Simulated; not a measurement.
Consider In2SbAs.

The calculation's input:

```
crystal:
  lattice:
    - [2.2698330372, 1.3104887151, 7.4013705548]
    - [-2.2698330372, 1.3104887151, 7.4013705548]
    - [0.0, -2.6209774301, 7.4013705548]
  atoms:
    - { symbol: Sb, position: [0.633867, 0.624128, 0.61144] }
    - { symbol: In, position: [0.497099, 0.494577, 0.491105] }
    - { symbol: In, position: [0.000155, -0.005594, 0.018032] }
    - { symbol: As, position: [0.122383, 0.126986, 0.124381] }
hamiltonian:
  xc: pbe
  pseudopotentials: { kind: paw }
kpoints:
  mp_grid: { grid: [7, 7, 7] }
scf:
  occupations: { method: fermi_dirac, width: 0.05 }
output:
  forces: true
  stress: true
  eigenvalues: true
  write_density: true
  write_potential: true
  elf: true
  volumetric_format: npy
```

Run with:

```sh
dft run input.yaml --threads 2 --pin off --max-ram 5120MiB --backend cpu --events-out ev --progress --plain --runs-dir out
```

Below, planes, directions and counts refer to the conventional cell (a = 4.54 Å, b = 4.54 Å, c = 7.85 Å, α = 73.20°, β = 73.20°, γ = 60.00°).

Space group P1; a structure from a database of computed crystals, not necessarily the ambient phase; changed on purpose from its base cell (atoms moved at random by about 0.05 A); not relaxed (largest force 0.7 eV/Å).

Theory: Kohn-Sham DFT of a periodic cell, PBE, built-in PAW.

What can the converged valence pseudo-density and electron localisation function tell about the bonding?

Answer. In–As (2.67 Å): the density is about 0.39 e/Å³ at the midpoint; the ELF peaks at about 0.75 between the atoms.
In–As (2.75 Å): ρ is about 0.34 e/Å³ halfway; the ELF peaks at about 0.75 between the atoms; a shared electron pair.
In–Sb (2.86 Å): the density is about 0.34 e/Å³ at the midpoint; the ELF peaks at about 0.65 between the atoms.

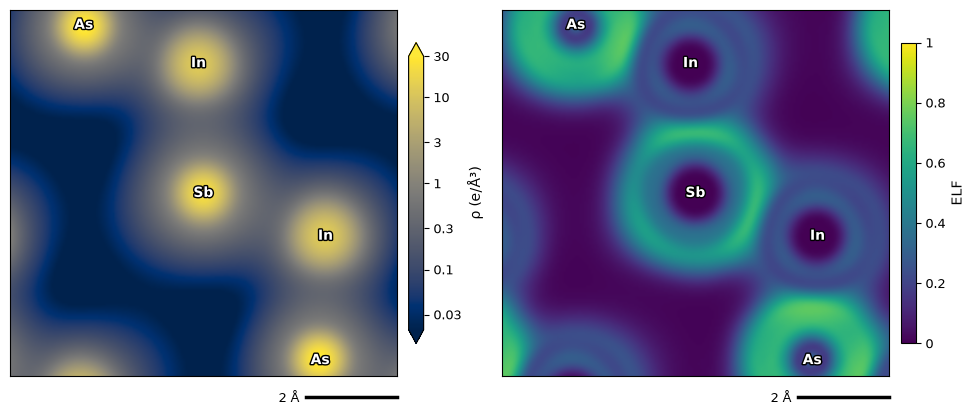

Computed valence pseudo-density and electron localisation function on the (11̄0) plane of the conventional cell, in this order. 

In a PAW calculation such maps are meaningful between the atoms, not at the nuclei.

Timing: the PBE single point behind this (4 atoms in its input) took 34 s (wall time) on 2 threads of Intel Xeon Platinum 8488C (Sapphire Rapids), with a peak memory of 0.86 GiB. The host was shared, and the program was a development build.
